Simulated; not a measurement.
**Single-point calculation of AlCo₃**

- system: AlCo₃ (4 atoms in the cell)
- method: DFT r2SCAN, scalar-relativistic, plane waves, PAW, spin-polarised

The structure derives from a Materials Project entry. Figures and captions count atoms from 1; the log counts them from 0 in places.

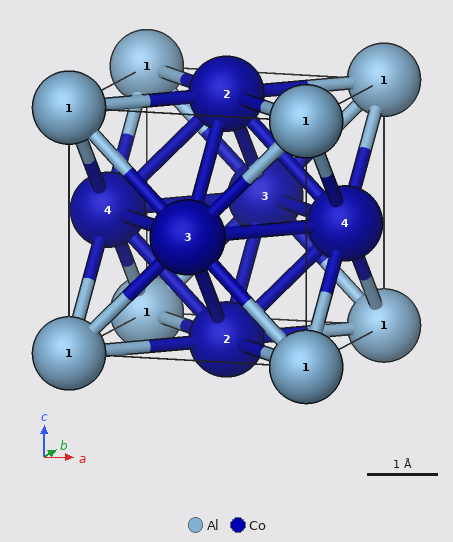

Figure 1. The structure as given in the input (ball-and-stick view of the cell of the calculation, seen slightly off an axis; atoms are numbered from 1 in the order of the input). An atom can appear more than once, as a periodic image. Near neighbours in the periodic cell (some may lie outside the picture): Al has 12 Co at 2.53 Å; Co has 4 Al at 2.53 Å and 8 Co at 2.53 Å.

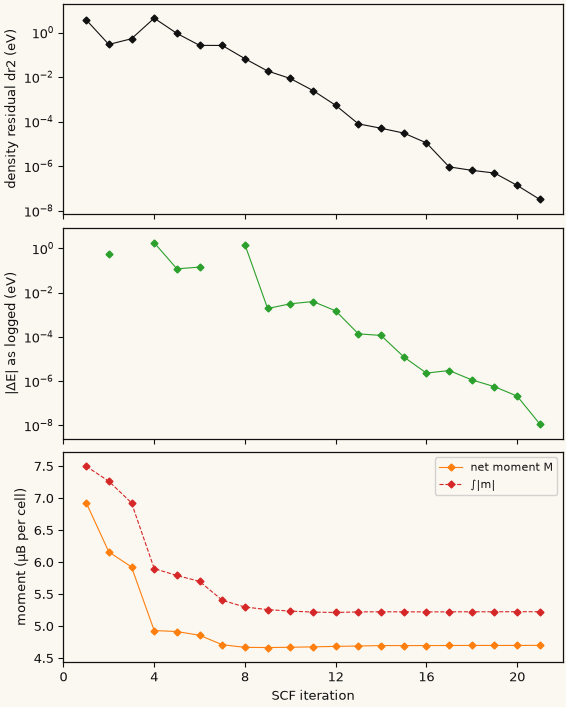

Figure 2. Convergence of the self-consistent field: density residual dr2, size of the energy change and magnetic moment against the SCF iteration. The residual comes down, with one marked jump up, by a factor of about 8, at step 4. The net moment goes from 6.9 to 4.7 μB per cell.

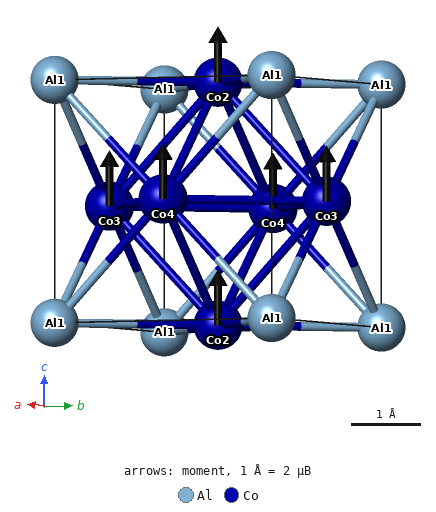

Figure 3. Magnetic moments of the sites as black arrows (ball-and-stick view of the cell of the calculation, seen at an oblique angle; atoms are numbered from 1 in the order of the input); small moments hardly show. The run is collinear, so the axis drawn is arbitrary. Site moments: all 3 Co atoms (1.65 μB); Al1 (−0.06 μB). They are counted near the atoms and needn't add up to the moment of the cell.

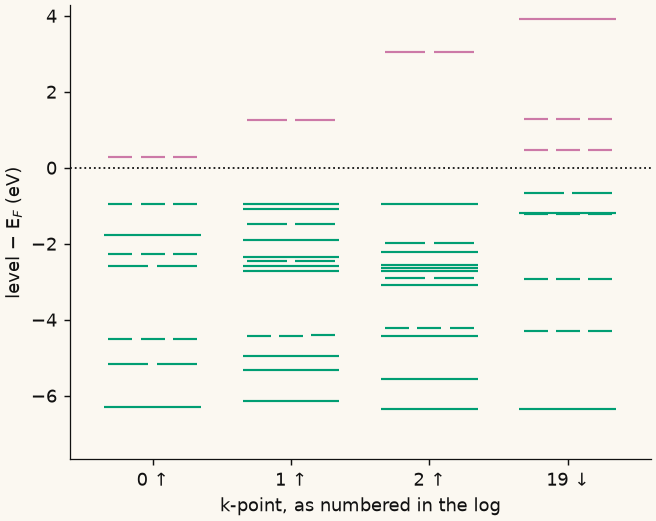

Figure 4. Kohn–Sham levels near the Fermi level (dotted) at the few k-points that the log prints; levels within 0.02 eV of each other stand side by side. The system is metallic on the full mesh.

The input and output of the run follow.

## The input
```yaml
crystal:
  lattice:
    - [3.574948, 0.0, 0.0]
    - [0.0, 3.574948, 0.0]
    - [0.0, 0.0, 3.574948]
  atoms:
    - { symbol: Al, position: [0.0, 0.0, 0.0] }
    - { symbol: Co, position: [0.5, 0.5, 0.0], spin: 3.0 }
    - { symbol: Co, position: [0.5, 0.0, 0.5], spin: 3.0 }
    - { symbol: Co, position: [0.0, 0.5, 0.5], spin: 3.0 }
basis:
  ecutwfc: 500
kpoints:
  mp_grid: { grid: [6, 6, 6] }
hamiltonian:
  xc: r2scan
scf:
  occupations: { method: gaussian, width: 0.1 }
output:
  forces: true
  stress: true
  eigenvalues: true
  populations: true
magnetization:
  spin_polarized: true
```

Launched with:
```bash
dft run input.yaml --threads 1 --pin off --max-ram 2560MiB --backend cpu --events-out ev --progress --plain --runs-dir out
```

## Log
```
Engine: dft, x86_64-unknown-linux-gnu
Pseudopotentials: kind: paw
Pseudopotential: Al, paw, valence charge 3, recommended cutoff 500 eV (meta_gga), Al.paw
Pseudopotential: Co, paw, valence charge 17, recommended cutoff 500 eV (meta_gga), Co.paw
Functional definition: r2SCAN
  parameter k0 = 0.174
  parameter k1 = 0.065
  parameter a1 = 4.9479
  exchange = r2scan_x(k0 = k0, k1 = k1, a1 = a1)
  correlation = r2scan_c
Crystal: 4 atoms, lattice volume = 45.689 Å³
Basis set: ecut = 500 eV, 1189 PW (Γ), exchange–correlation on 108×108×108 points (64 copies of the dense FFT grid, shifted against one another)
Bands: 38, of which v1, the nominal top of the filled ones, is band 27 counted from 1 (26 counted from 0)
Symmetry: 48 space group operations
Space group: Pm-3m (ITA 221), of the structure as read, at distance tolerance 3.6e-5 Å
Magnetic group: BNS 221.92 (UNI 1594), of the structure as read, at distance tolerance 3.6e-5 Å
k-points: 20 of 216
Non-local potential: Al, projectors of the file, l = 0: 2, l = 1: 2, l = 2: 1
Non-local potential: Co, projectors of the file, l = 0: 3, l = 1: 2, l = 2: 3, l = 3: 1
PAW form: soft (Blöchl's): semilocal exchange-correlation on the pseudo side does not see the compensation charge
PAW frozen core: Al, regenerated for the run's functional (the file was generated under x = pbe(κ = 0.804, μ = 0.2195149727645171), c = pbe(β = 0.06672455060314922))
PAW frozen core: Co, regenerated for the run's functional (the file was generated under x = pbe(κ = 0.804, μ = 0.2195149727645171), c = pbe(β = 0.06672455060314922))
PAW one-centre angular grid: Al, 302 points (default); XC on 160 Gauss nodes
PAW one-centre angular grid: Co, 590 points (default); XC on 160 Gauss nodes
Initial density: superposition of atomic densities (chi_scale 0.1, normalization cell)
Starting moments: Σ|m| = 9 μB on 3 of 4 sites
Initial wavefunctions: pseudopotential atomic-orbital guess
Functional: x = r2scan, c = r2scan; τ floored in thin density (d = 2e-4 eV/Å³)
SCF iter   1: F=—  HF=-15932.883583 eV  |F-HF|=—  |Δ(HF+E_count)|=         —  Δρ=8.18e-2 (↑8.18e-2 ↓4.51e-2)  dr2=3.74e0  dr2_τ=4.59e-2  dr2_m=4.70e-1  M=6.932 μB ∫|m|=7.499 μB  β_m=1.00  ethr=3.10e-3  ⟨swp⟩=7.1  Hψ=6166  notcnv=0  defer=1
Mixer restart at iter 1: flushing history
preconditioner: auto → Kerker (q_TF=auto, 2.805 Å⁻¹)  [metal: Δε(μ)=0.043 eV  Ē_g=10.057 eV  σ=0.100 eV  W_gap=0.24  n_scr=18 (ndim 8)  ℏωp=30.1 eV  f_vac=0.000  D(μ)=4.00/eV (n_scr^D=56)]
spin=Collinear: Kerker preconditioning applied to the charge; magnetization (m = ρ↑ − ρ↓) channel mixes plain (no charge-response kernel on spin).
SCF iter   2: F=—  HF=-15932.317213 eV  |F-HF|=—  |Δ(HF+E_count)|=   5.66e-1  Δρ=2.37e-2 (↑2.37e-2 ↓1.78e-2)  dr2=2.93e-1  dr2_τ=2.29e-2  dr2_m=9.48e-2  M=6.160 μB ∫|m|=7.265 μB  β_m=1.00  ethr=3.10e-3  ⟨swp⟩=2.6  Hψ=2928  notcnv=0  defer=115  κ⁻¹=1.0e0(r=1)
SCF iter   3: F=—  HF=-15933.517524 eV  |F-HF|=—  |Δ(HF+E_count)|=         —  Δρ=2.92e-2 (↑2.92e-2 ↓2.28e-2)  dr2=5.27e-1  dr2_τ=2.84e-3  dr2_m=8.80e-2  M=5.925 μB ∫|m|=6.927 μB  β_m=1.00  ethr=5.43e-4  ⟨swp⟩=2.0  Hψ=1919  notcnv=0  defer=115
Mixer restart at iter 3: flushing history
SCF iter   4: F=—  HF=-15935.325146 eV  |F-HF|=—  |Δ(HF+E_count)|=    1.81e0  Δρ=1.05e-1 (↑2.24e-2 ↓1.05e-1)  dr2=4.42e0  dr2_τ=1.58e-2  dr2_m=8.12e-1  M=4.932 μB ∫|m|=5.900 μB  β_m=1.00  ethr=9.26e-5  ⟨swp⟩=2.6  Hψ=3180  notcnv=0  defer=115
SCF iter   5: F=—  HF=-15935.205126 eV  |F-HF|=—  |Δ(HF+E_count)|=   1.20e-1  Δρ=2.79e-2 (↑1.82e-2 ↓2.79e-2)  dr2=9.16e-1  dr2_τ=3.13e-2  dr2_m=1.14e-2  M=4.916 μB ∫|m|=5.792 μB  β_m=1.00  ethr=9.26e-5  ⟨swp⟩=3.0  Hψ=3789  notcnv=0  defer=128  κ⁻¹=1.0e0(r=1)
SCF iter   6: F=—  HF=-15935.348343 eV  |F-HF|=—  |Δ(HF+E_count)|=   1.43e-1  Δρ=1.14e-2 (↑8.30e-3 ↓1.14e-2)  dr2=2.66e-1  dr2_τ=5.17e-4  dr2_m=2.31e-3  M=4.858 μB ∫|m|=5.700 μB  β_m=1.00  ethr=9.26e-5  ⟨swp⟩=2.1  Hψ=3050  notcnv=0  defer=124  κ⁻¹=4.0e-2(r=2)
SCF iter   7: F=—  HF=-15937.180541 eV  |F-HF|=—  |Δ(HF+E_count)|=         —  Δρ=5.82e-2 (↑1.07e-2 ↓5.82e-2)  dr2=2.63e-1  dr2_τ=1.60e-2  dr2_m=3.95e-1  M=4.710 μB ∫|m|=5.405 μB  β_m=1.00  ethr=9.26e-5  ⟨swp⟩=2.1  Hψ=2592  notcnv=0  defer=124
Mixer restart at iter 7: flushing history
SCF iter   8: F=—  HF=-15935.700917 eV  |F-HF|=—  |Δ(HF+E_count)|=    1.48e0  Δρ=1.09e-2 (↑3.25e-3 ↓1.09e-2)  dr2=6.71e-2  dr2_τ=3.22e-4  dr2_m=1.01e-2  M=4.669 μB ∫|m|=5.299 μB  β_m=1.00  ethr=9.26e-5  ⟨swp⟩=2.3  Hψ=3066  notcnv=0  defer=127
SCF iter   9: F=—  HF=-15935.702846 eV  |F-HF|=—  |Δ(HF+E_count)|=   1.93e-3  Δρ=4.26e-3 (↑3.59e-3 ↓4.26e-3)  dr2=1.88e-2  dr2_τ=2.34e-4  dr2_m=1.42e-3  M=4.666 μB ∫|m|=5.259 μB  β_m=1.00  ethr=9.26e-5  ⟨swp⟩=2.4  Hψ=2703  notcnv=0  defer=121  κ⁻¹=1.0e0(r=1)
SCF iter  10: F=—  HF=-15935.705991 eV  |F-HF|=—  |Δ(HF+E_count)|=   3.14e-3  Δρ=2.83e-3 (↑2.80e-3 ↓2.83e-3)  dr2=8.69e-3  dr2_τ=1.87e-4  dr2_m=6.21e-5  M=4.670 μB ∫|m|=5.236 μB  β_m=1.00  ethr=3.49e-5  ⟨swp⟩=2.0  Hψ=1915  notcnv=0  defer=121  κ⁻¹=3.4e-2(r=2)
SCF iter  11: F=—  HF=-15935.709983 eV  |F-HF|=—  |Δ(HF+E_count)|=   3.99e-3  Δρ=1.58e-3 (↑1.50e-3 ↓1.58e-3)  dr2=2.50e-3  dr2_τ=3.25e-5  dr2_m=6.15e-6  M=4.677 μB ∫|m|=5.220 μB  β_m=1.00  ethr=1.61e-5  ⟨swp⟩=2.0  Hψ=2279  notcnv=0  defer=121  κ⁻¹=1.8e-2(r=3)
SCF iter  12: F=—  HF=-15935.711491 eV  |F-HF|=—  |Δ(HF+E_count)|=   1.51e-3  Δρ=7.69e-4 (↑7.01e-4 ↓7.69e-4)  dr2=5.44e-4  dr2_τ=7.01e-6  dr2_m=2.64e-6  M=4.684 μB ∫|m|=5.214 μB  β_m=1.00  ethr=4.63e-6  ⟨swp⟩=2.4  Hψ=2759  notcnv=0  defer=121  κ⁻¹=1.0e-3(r=4)
SCF iter  13: F=—  HF=-15935.711629 eV  |F-HF|=—  |Δ(HF+E_count)|=   1.38e-4  Δρ=3.89e-4 (↑2.78e-4 ↓3.89e-4)  dr2=8.01e-5  dr2_τ=1.40e-6  dr2_m=7.76e-6  M=4.690 μB ∫|m|=5.223 μB  β_m=1.00  ethr=1.01e-6  ⟨swp⟩=2.0  Hψ=2112  notcnv=0  defer=121  κ⁻¹=2.0e-4(r=5)
SCF iter  14: F=—  HF=-15935.711747 eV  |F-HF|=—  |Δ(HF+E_count)|=   1.17e-4  Δρ=3.14e-4 (↑2.20e-4 ↓3.14e-4)  dr2=5.09e-5  dr2_τ=1.60e-6  dr2_m=1.81e-6  M=4.697 μB ∫|m|=5.225 μB  β_m=1.00  ethr=1.48e-7  ⟨swp⟩=2.0  Hψ=2607  notcnv=0  defer=121  κ⁻¹=7.2e-5(r=6)
SCF iter  15: F=—  HF=-15935.711759 eV  |F-HF|=—  |Δ(HF+E_count)|=   1.26e-5  Δρ=1.96e-4 (↑1.96e-4 ↓1.96e-4)  dr2=3.09e-5  dr2_τ=5.83e-7  dr2_m=1.14e-7  M=4.697 μB ∫|m|=5.224 μB  β_m=1.00  ethr=9.42e-8  ⟨swp⟩=2.0  Hψ=1697  notcnv=0  defer=121  κ⁻¹=2.2e-5(r=7)
SCF iter  16: F=—  HF=-15935.711757 eV  |F-HF|=—  |Δ(HF+E_count)|=   2.32e-6  Δρ=1.31e-4 (↑1.31e-4 ↓9.47e-5)  dr2=1.12e-5  dr2_τ=2.25e-7  dr2_m=2.54e-7  M=4.697 μB ∫|m|=5.223 μB  β_m=1.00  ethr=5.72e-8  ⟨swp⟩=1.0  Hψ=1520  notcnv=0  defer=121  κ⁻¹=8.1e-6(r=8)
SCF iter  17: F=—  HF=-15935.711754 eV  |F-HF|=—  |Δ(HF+E_count)|=   3.04e-6  Δρ=5.78e-5 (↑2.45e-5 ↓5.78e-5)  dr2=9.42e-7  dr2_τ=2.34e-8  dr2_m=2.29e-7  M=4.698 μB ∫|m|=5.224 μB  β_m=1.00  ethr=2.08e-8  ⟨swp⟩=2.0  Hψ=2517  notcnv=0  defer=121  κ⁻¹=2.7e-6(r=8)
SCF iter  18: F=—  HF=-15935.711755 eV  |F-HF|=—  |Δ(HF+E_count)|=   1.15e-6  Δρ=3.36e-5 (↑2.70e-5 ↓3.36e-5)  dr2=6.60e-7  dr2_τ=2.38e-8  dr2_m=2.03e-8  M=4.699 μB ∫|m|=5.225 μB  β_m=1.00  ethr=1.74e-9  ⟨swp⟩=2.0  Hψ=2101  notcnv=0  defer=121  κ⁻¹=4.8e-6(r=8)
SCF iter  19: F=—  HF=-15935.711755 eV  |F-HF|=—  |Δ(HF+E_count)|=   5.66e-7  Δρ=3.35e-5 (↑1.50e-5 ↓3.35e-5)  dr2=4.98e-7  dr2_τ=7.95e-9  dr2_m=4.71e-8  M=4.699 μB ∫|m|=5.225 μB  β_m=1.00  ethr=1.22e-9  ⟨swp⟩=2.6  Hψ=2284  notcnv=0  defer=121  κ⁻¹=1.5e-5(r=8)
SCF iter  20: F=—  HF=-15935.711756 eV  |F-HF|=—  |Δ(HF+E_count)|=   2.12e-7  Δρ=1.99e-5 (↑5.23e-6 ↓1.99e-5)  dr2=1.39e-7  dr2_τ=9.32e-10  dr2_m=3.16e-8  M=4.699 μB ∫|m|=5.226 μB  β_m=1.00  ethr=9.23e-10  ⟨swp⟩=2.0  Hψ=2244  notcnv=0  defer=121  κ⁻¹=1.2e-5(r=8)
SCF iter  21: F=-15935.711756 eV  HF=-15935.711756 eV  |F-HF|=3.34e-9  |Δ(HF+E_count)|=   1.16e-8  Δρ=7.74e-6 (↑4.45e-6 ↓7.74e-6)  dr2=3.25e-8  dr2_τ=3.78e-10  dr2_m=1.54e-9  M=4.700 μB ∫|m|=5.226 μB  ethr=1.85e-10  ⟨swp⟩=7.8  Hψ=6541  notcnv=0
SCF 1 converged in 21 iterations: F = -15935.711756 eV  dr2 = 3.25e-8
  greatest PAW one-centre occupation: 1.004 electrons in one spin orbital (limit 2), on the Co atom at site 1 (counted from 0), in its partial waves of l = 1
this state was not tested for a lower state beside it, because the mixer in use, unlike msr1, does not test its closes by its own steps (another_mixer; see scf.mixing.algorithm and scf.lower_state_search)
SCF converged after 21 iterations
Magnetization: 4.6997 μB (29.3498 up, 24.6502 down)
Absolute magnetization: 5.2262 μB (∫|ρ↑−ρ↓|, with the PAW one-centre terms)
Spin contamination: 0.1550 ħ² per cell (⟨S²⟩ above its minimum at these occupations)
Per-site moments (μB) at R_I (Å): [(-0.05607088844339374, 1.0427463639405803), (1.6475866966489183, 1.0427463639405803), (1.647586696648921, 1.0427463639405803), (1.6475866966489212, 1.0427463639405803)]
Free energy (F): -15935.711756 eV
Harris-Foulkes:  -15935.711756 eV  (|F-HF|=3.34e-9)
Internal energy: -15935.694648 eV  (E = F + TS)
E sigma→0 (E₀):  -15935.703202 eV
Entropy (-TS):   -0.017108 eV (-4.277 meV/atom)
Fermi energy:    16.372297 eV
--- Per-component energies (eV) ---
  E_band       = -898.076015
  E_kinetic    = 1388.282455
  E_local      = -10036.840425  (includes V_loc(G=0)·N_el)
  E_nonlocal   = 1385.477658
  E_hartree    = 4287.415180
  E_xc         = -510.574202
  E_vxc        = -722.570038  (∫ρ·V_xc dr)
  E_paw        = -5049.569158  (= ΣΔE_a)
  E_vpaw       = -1532.972865  (= ΣTr[D̂ρ^β])
  E_aug_tail   = 0.000114  (compensation charges beyond the density's cutoff)
  E_vtau       = 45.694063  (kinetic-family band-sum trace: ∫τ·v_τ [+ j·A + Jᵃ·Aᵃ] dr)
  E_ewald      = -7398.940542
  E_core_change = -0.945727  (= ΣΔE_core)
  E_smearing   = -0.017108  (= −TS)
  E_closure    = 0.000000  (closes the sum)
  Σ components = -15935.711756   (vs F -15935.711756, Δ=0.00e0)
--- Forces (eV/Å), atoms counted from 1 ---
  atom   1  Al    -0.00000000    -0.00000000     0.00000000
  atom   2  Co     0.00000000    -0.00000000    -0.00000000
  atom   3  Co     0.00000000    -0.00000000    -0.00000000
  atom   4  Co     0.00000000     0.00000000     0.00000000
  max |Σ_I F_I| component: 4.70e-28 eV/Å
--- Stress (GPa, compression-positive) ---
        2.484345       0.000000       0.000000
        0.000000       2.484345       0.000000
        0.000000       0.000000       2.484345
  P = ⅓ Tr σ = 2.4843 GPa (24.843 kbar)
--- Band table (eV; the first three rows and the last of 40) ---
  k-point 0 ↑: bands = ["-83.7608", "-83.7180", "-83.7180", "-45.8586", "-45.8586", "-45.8586", "-45.4054", "-45.4054", "-45.4054", "-45.3960", "-45.3960", "-45.3960", "5.4756", "10.0860", "11.1975", "11.1975", "11.8768", "11.8768", "11.8768", "13.7971", "13.7971", "14.1016", "14.1016", "14.1016", "14.5982", "15.4278", "15.4278", "15.4278", "16.6466", "16.6466", "16.6466", "22.5719", "22.5719", "23.2132", "28.4131", "28.4131", "28.4131", "30.2971"]
  k-point 1 ↑: bands = ["-83.7583", "-83.7205", "-83.7180", "-45.8562", "-45.8562", "-45.8545", "-45.4108", "-45.4061", "-45.4061", "-45.3977", "-45.3977", "-45.3965", "5.8283", "10.2215", "11.0585", "11.4085", "11.9507", "11.9507", "11.9567", "13.6501", "13.7946", "13.9045", "13.9045", "14.0114", "14.4713", "14.8874", "14.8874", "15.2782", "15.4281", "17.6343", "17.6343", "22.5457", "23.0527", "24.7921", "26.8312", "26.8312", "27.5600", "29.1397"]
  k-point 2 ↑: bands = ["-83.7517", "-83.7270", "-83.7179", "-45.8514", "-45.8514", "-45.8461", "-45.4218", "-45.4086", "-45.4086", "-45.4000", "-45.4000", "-45.3976", "6.8432", "10.0276", "10.8062", "11.9360", "12.1412", "12.1412", "12.1423", "13.2899", "13.4732", "13.4732", "13.6648", "13.7412", "13.8050", "14.1632", "14.3990", "14.3990", "15.4288", "19.4073", "19.4073", "22.4805", "23.4850", "24.0797", "24.0797", "25.5824", "27.5508", "28.9323"]
  k-point 19 ↓: bands = ["-81.0556", "-81.0556", "-81.0556", "-43.0709", "-43.0612", "-43.0612", "-43.0612", "-42.8808", "-42.8808", "-42.8808", "-42.8033", "-42.8033", "10.0333", "12.0632", "12.0632", "12.0632", "13.4557", "13.4557", "13.4557", "15.1416", "15.1416", "15.1416", "15.1846", "15.6965", "15.6965", "16.8477", "16.8477", "16.8477", "17.6531", "17.6531", "17.6531", "20.2940", "21.1689", "21.1689", "21.1689", "34.6555", "34.6555", "36.4624"]
--- Löwdin populations: 4 sites ---
  site symbol       q [e]    m [muB]
     0     Al      3.7520    -0.1199
     1     Co     16.5462     1.6451
     2     Co     16.5462     1.6451
     3     Co     16.5462     1.6451
  spilling = 0.011288 (of n_electrons = 54.000000)
```

## Summary

- outcome: converged
- space group (tolerance 0.01 Å): Pm-3m (221)
- electrons treated: 54
- free energy: −15935.7118 eV
- Fermi energy: 16.372 eV
- gap on the k-point mesh: none (metallic)
- net moment of the cell: 4.70 μB
- integrated absolute moment: 5.23 μB
- pressure: 2.48 GPa
- largest force (length of the vector): under 0.001 eV/Å
- hardware: 1 thread of Intel Xeon @ 2.50GHz (Skylake/Cascade Lake), 189 GiB of memory available, shared host
- wall time: 54 s
- peak memory: 0.48 GiB

## Notes

The electronic state found may not be the lowest one. The program warns: no lower state was ruled out.
